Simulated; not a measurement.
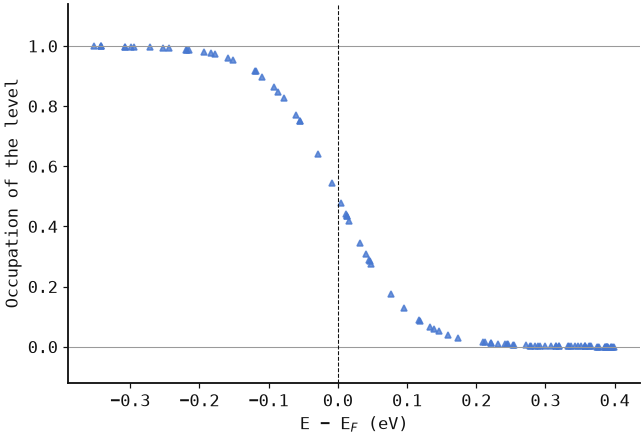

Occupations of the one-electron levels of the k mesh against their energy, from a run on GdIn, space group Pm-3m (No. 221), 2 atoms in the cell, with the program.

> Which smearing scheme was used (Fermi-Dirac, Gaussian, Methfessel-Paxton or cold), and about what width?

Fermi-Dirac smearing with a width of 0.05 eV. The occupations stay between 0 and 1 and have long exponential tails; the slope at the Fermi level is 1/(4 × width).

Timing: the run behind this (2 atoms in its input) took 70 s of wall time on one thread of Arm Neoverse V1. The host was shared, so the time is rough. The program was a development build.
